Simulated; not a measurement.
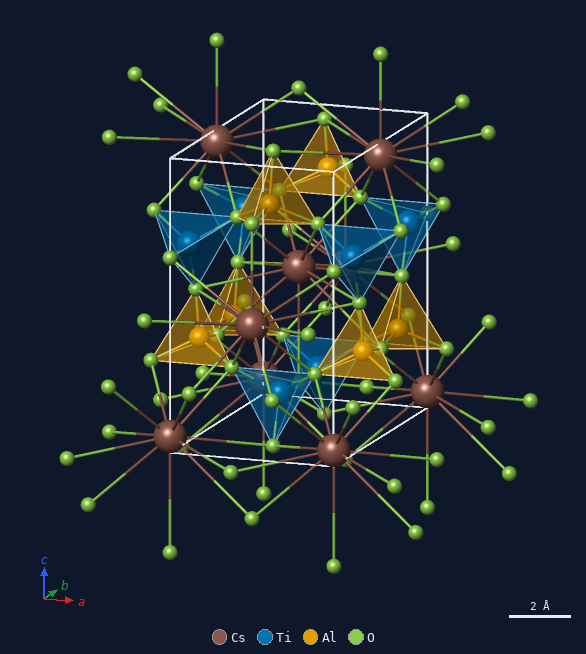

Figure: polyhedral view slightly off an axis. Thin lines show the conventional unit cell, with boundary atoms drawn in all their periodic places. A few atoms beyond the faces are included.

CsTiAlO4, space group Imm2 (No. 44), a = 5.752 Å, b = 8.967 Å, c = 9.986 Å, α = 90.00°, β = 90.00°, γ = 90.00°. The structure comes from a structure listed in the Materials Project. Earlier steps of the study may have refined or changed the cell and positions. A calculation with the program used it as input.

This one geometry was computed with an electronic-structure code (DFT, plane waves, PAW) at five levels of theory: r2SCAN, PBE, PBE with spin-orbit coupling, HSE06 and PBE0. It was relaxed beforehand with r2SCAN.

> Which level gives the highest pressure at this volume, and what does that say about its equilibrium volume?

Highest: PBE (2.6 GPa) and PBE with spin-orbit coupling (2.6 GPa), which points to the largest equilibrium volume. Lowest, with the smallest volume: r2SCAN (0.0 GPa), HSE06 (-0.4 GPa) and PBE0 (-0.5 GPa). Levels within 0.5 GPa of each other can't be told apart.

> How does the band gap change with the level of theory?

PBE with spin-orbit coupling: a gap of 4.06 eV, indirect; PBE: a gap of 4.06 eV, indirect; r2SCAN: a gap of 4.51 eV, indirect; HSE06: a gap of 5.80 eV, indirect; PBE0: a gap of 6.58 eV, indirect.

> Collect the results in a table.

| level | cutoff (eV) | k-mesh of the run's cell | gap (eV) | pressure (GPa) |
| --- | --- | --- | --- | --- |
| r2SCAN | 500 | 6×6×6 | 4.51 | 0.0 |
| PBE | 420 | 6×6×6 | 4.06 | 2.6 |
| PBE with spin-orbit coupling | 420 | 6×6×6 | 4.06 | 2.6 |
| HSE06 | 420 | 4×4×4 | 5.80 | -0.4 |
| PBE0 | 420 | 4×4×4 | 6.58 | -0.5 |

Gaps are taken on the k-mesh, the band path or extra points of each run.

Cost: 5 timed runs behind this (inputs of 14 atoms) needed 4.9 s to 2.7 min of wall time each (median 13 s), on one NVIDIA H100 GPU, with 2 threads of AMD EPYC 7R13 (Zen 3). Of these: PBE band structure, 4.9 s; r2SCAN single point, 5.6 s; HSE06 single point, 2.5 min; PBE0 single point, 2.7 min. This isn't a like-for-like benchmark. The hosts were shared with other jobs. The program was a development build.
